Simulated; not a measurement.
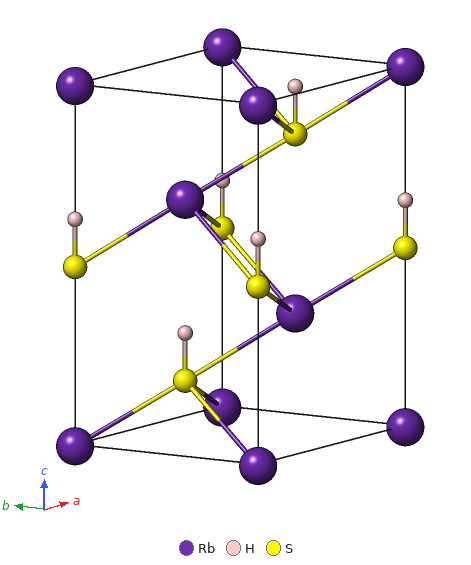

Structure drawing (ball-and-stick), viewed from a general direction. Atoms at the boundary of the conventional unit cell (the box) are drawn once for each face, edge or corner they touch.

Cell parameters: a = 5.211 Å, b = 5.211 Å, c = 10.164 Å, α = 90.00°, β = 90.00°, γ = 120.00°.

A stick is drawn for H–S up to 1.66 Å, Rb–S up to 4.23 Å (cut-off distances).

> Count the atoms and give the formula.

RbHS. The cell holds 3 Rb, 3 H, 3 S, counting shared atoms by their share.

> Which Bravais lattice does it have?

Rhombohedral (trigonal R) lattice; the crystal system is trigonal.

> Space group?

R3m (No. 160), with Rb on 3a, H on 3a and S on 3a.

> Describe the bonded network.

With all bonds counted the structure is a three-dimensional framework. Leaving out the bonds to Rb, what remains is separate HS groups.

The structure comes from a structure listed in the Materials Project, with elements exchanged, so it need not be a known form of the compound. The structure drawn was relaxed with DFT r2SCAN, scalar-relativistic, plane waves, PAW.

Run time: the r2SCAN cell relaxation behind this (3 atoms in its input) needed 22 s on one thread (processor not recorded). The program was a development build.
